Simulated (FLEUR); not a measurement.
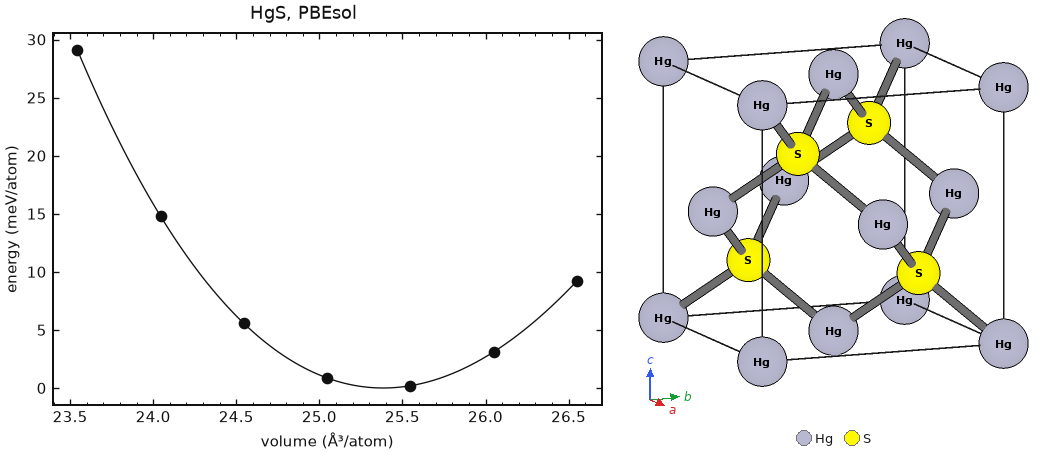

Plotted: energy against volume for HgS, space group F-43m (No. 216). The conventional cell is drawn beside the plot.

The given structure:
```xyz
2
Lattice="0.0000 2.9259 2.9259 2.9259 0.0000 2.9259 2.9259 2.9259 0.0000" Properties=species:S:1:pos:R:3 pbc="T T T"
Hg    0.0000    0.0000    0.0000
S     4.3888    4.3888    4.3888
```

Method: all-electron LAPW DFT, no spin polarisation; energies at scaled volumes of the given cell, shape and fractions fixed, counted from the fit's minimum, third-order Birch-Murnaghan fit (FLEUR MaX-R8.1 (later development tree)). Level: PBEsol.

k mesh 8×8×8; occupations Fermi–Dirac; smearing width 0.05 eV; potentials all electron; program settings basis FLAPW, kmax 4.85 1/bohr.

This calculation gives: equilibrium volume 25.38 Å³/atom and bulk modulus 60.2 GPa.

Now Hg is replaced by Cd on all its sites, which gives CdS in the same structure. Predict the effect.

The equilibrium volume falls from 25.38 to 24.71 Å³/atom (−2.6 %) and the bulk modulus rises from 60.2 to 61.4 GPa (+2.0 %).

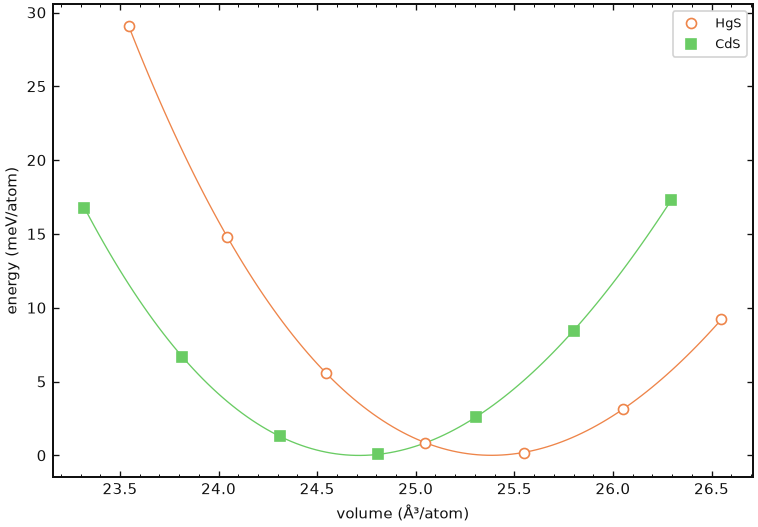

The two results together.

For HgS, limits of the calculation: spin-orbit coupling left out, heavy elements.

V0 and the bulk modulus come from third-order Birch–Murnaghan fits.
